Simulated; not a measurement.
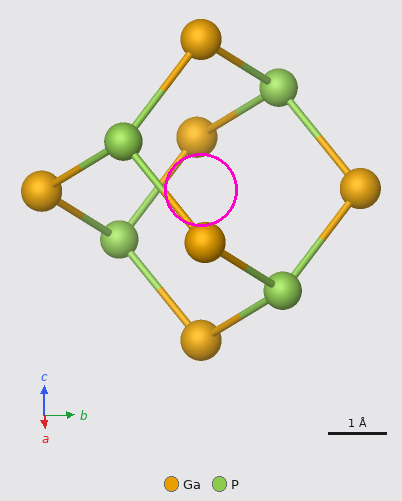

Perfect GaP. Style: ball-and-stick. Shown: the atoms within 3.8 Å of one point, from a free direction.

Method: DFT PBE, scalar-relativistic, plane waves, PAW. Settings: plane-wave cutoff 420 eV; k-point mesh 3 × 3 × 3; occupations gaussian; smearing width 0.01 eV; no spin polarisation. The cell is small and the k-mesh coarse, so the numbers are rough. A uniform background neutralises the charged cell. The axes drawn are those of the host's conventional cell.

An extra hydrogen atom is put between the host's atoms (an interstitial) at the ringed place, in charge state +1. The supercell has 8 sites, and the atoms are relaxed at the host's cell.

**Predict the relaxed surroundings of the defect.**

The H atom starts at a place that has, in the undisturbed host, about 4 P at 2.38 Å, 6 Ga at 2.75 Å around it and ends with 4 P at 2.35 Å, 6 Ga at 2.75 Å. Of the host's atoms, a phosphorus atom moves furthest from its site, by 0.04 Å.

The relaxed defect, seen from the same direction:

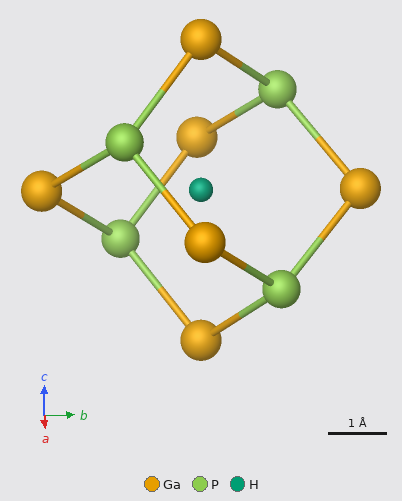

Wall-clock times, where recorded: PBE single point (8 atoms), 1.4 s on 4 threads of Arm Neoverse V1; PBE relaxation (9 atoms), 4.4 s on 4 threads of Intel Xeon at 2.6 GHz (Ice Lake). The times give a sense of scale, and aren't a controlled comparison. The machines were shared with other jobs. The program was a development build.
